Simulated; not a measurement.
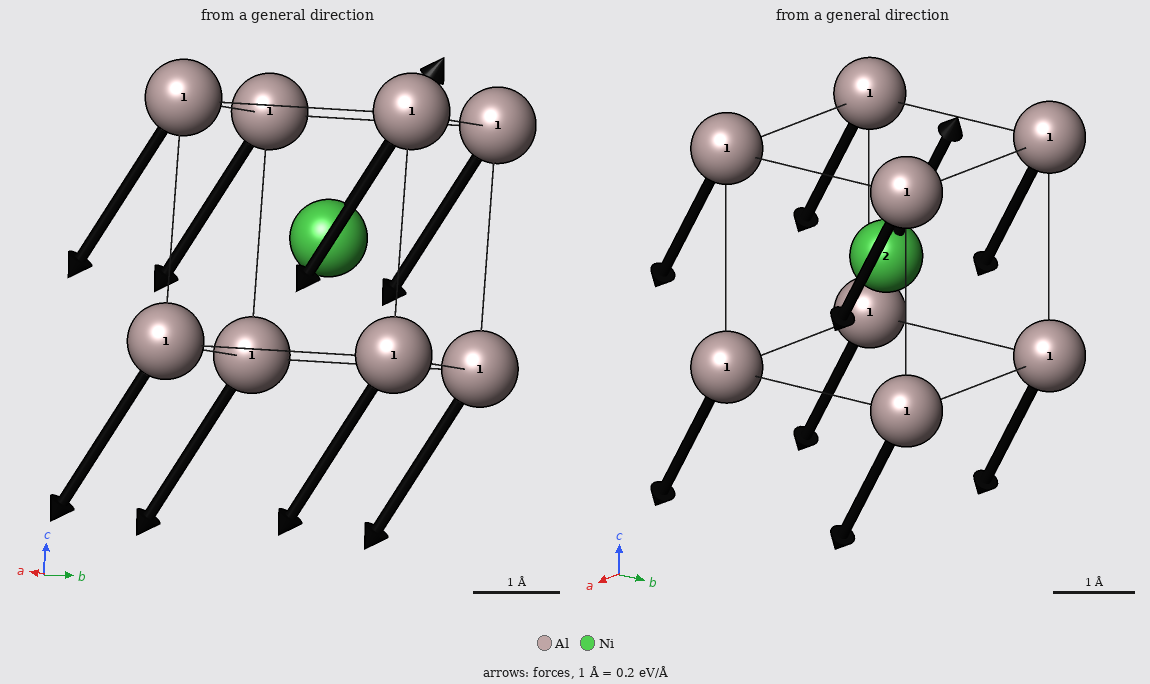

The figure gives a spheres-only picture of the atoms, viewed from two general directions. The parallelepiped is the simulation cell. The arrows are the computed forces on the atoms.

System: AlNi. Results below were computed with DFT PBEsol, scalar-relativistic, plane waves, PAW; the settings were plane-wave cutoff 420 eV, Brillouin-zone sampling on a 12×12×12 mesh, Gaussian smearing of 0.15 eV, no spin polarisation (a spin-restricted run, not always the ground state).

Are the atoms in equilibrium?

Answer. No. The atoms still feel forces of up to about 0.44 eV/Å, far above a usual threshold of 0.01 to 0.03 eV/Å.

Name the atom under the greatest force.

Answer. Al1 and Ni2, about 0.44 eV/Å.

The starting point was a structure as deposited in the Crystallography Open Database. The cell was then strained or its atoms displaced on purpose. It went into a calculation with the program.

The PBEsol single point behind this (2 atoms in its input) took 28 s of wall time on one thread of Intel Xeon Platinum 8259CL (Skylake/Cascade Lake), with a peak memory of 0.67 GiB. The host was shared, and the program was a development build.
